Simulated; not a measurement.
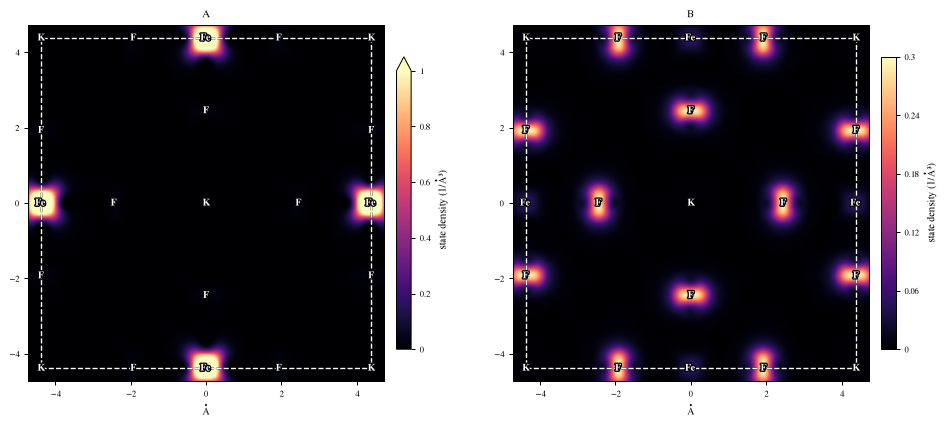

K3FeF6: densities of the states in two energy windows, on the (001) plane of the conventional cell.

Space group Fm-3m; not relaxed (largest force 0.3 eV/Å); the calculation finds a residual pressure of about 3 GPa at this fixed cell; spin-polarised. Net moment 5.0 μB in the 10-atom cell of the calculation; other magnetic orders weren't tried. Effective Hubbard U: 5.3 eV on Fe d. The cell comes from a database of computed structures, not from a measurement.

All numbers below come from DFT PBE+U, scalar-relativistic, plane waves, PAW.

In a PAW calculation such maps are meaningful between the atoms, not at the nuclei.

```cif
data_structure
_symmetry_space_group_name_H-M 'P 1'
_symmetry_Int_Tables_number 1
_cell_length_a 8.7619
_cell_length_b 8.7619
_cell_length_c 8.7619
_cell_angle_alpha 90.000
_cell_angle_beta 90.000
_cell_angle_gamma 90.000
_cell_volume 672.65
loop_
_atom_site_label
_atom_site_type_symbol
_atom_site_fract_x
_atom_site_fract_y
_atom_site_fract_z
_atom_site_occupancy
K1 K 0.25000 0.25000 0.25000 1
K2 K 0.75000 0.75000 0.25000 1
K3 K 0.75000 0.25000 0.75000 1
K4 K 0.25000 0.75000 0.75000 1
K5 K 0.75000 0.25000 0.25000 1
K6 K 0.25000 0.75000 0.25000 1
K7 K 0.25000 0.25000 0.75000 1
K8 K 0.75000 0.75000 0.75000 1
K9 K 0.50000 0.00000 0.00000 1
K10 K 0.00000 0.50000 0.00000 1
K11 K 0.00000 0.00000 0.50000 1
K12 K 0.50000 0.50000 0.50000 1
Fe1 Fe 0.00000 0.00000 0.00000 1
Fe2 Fe 0.50000 0.50000 0.00000 1
Fe3 Fe 0.50000 0.00000 0.50000 1
Fe4 Fe 0.00000 0.50000 0.50000 1
F1 F 0.22029 0.00000 0.00000 1
F2 F 0.72029 0.50000 0.00000 1
F3 F 0.72029 0.00000 0.50000 1
F4 F 0.22029 0.50000 0.50000 1
F5 F 0.77971 0.00000 0.00000 1
F6 F 0.27971 0.50000 0.00000 1
F7 F 0.27971 0.00000 0.50000 1
F8 F 0.77971 0.50000 0.50000 1
F9 F 0.00000 0.22029 0.00000 1
F10 F 0.50000 0.72029 0.00000 1
F11 F 0.50000 0.22029 0.50000 1
F12 F 0.00000 0.72029 0.50000 1
F13 F 0.50000 0.27971 0.00000 1
F14 F 0.00000 0.77971 0.00000 1
F15 F 0.00000 0.27971 0.50000 1
F16 F 0.50000 0.77971 0.50000 1
F17 F 0.00000 0.00000 0.22029 1
F18 F 0.50000 0.50000 0.22029 1
F19 F 0.50000 0.00000 0.72029 1
F20 F 0.00000 0.50000 0.72029 1
F21 F 0.50000 0.00000 0.27971 1
F22 F 0.00000 0.50000 0.27971 1
F23 F 0.00000 0.00000 0.77971 1
F24 F 0.50000 0.50000 0.77971 1
```

Question: The windows, about the valence-band maximum, are −2.0 to −0.8 eV and +3.88 to +4.03 eV. Which panel shows which?

Answer: Panel A: +3.88 to +4.03 eV, a separate group of bands, mainly Fe 3d (90 %).
Panel B: −2.0 to −0.8 eV, a separate group of bands, mainly F 2p (over 95 %).
The characters are Löwdin shares on a minimal set of atomic orbitals.

Cost of the run: 17 s on 2 threads of Arm Neoverse N1, with other jobs on the host, peak memory 0.64 GiB.
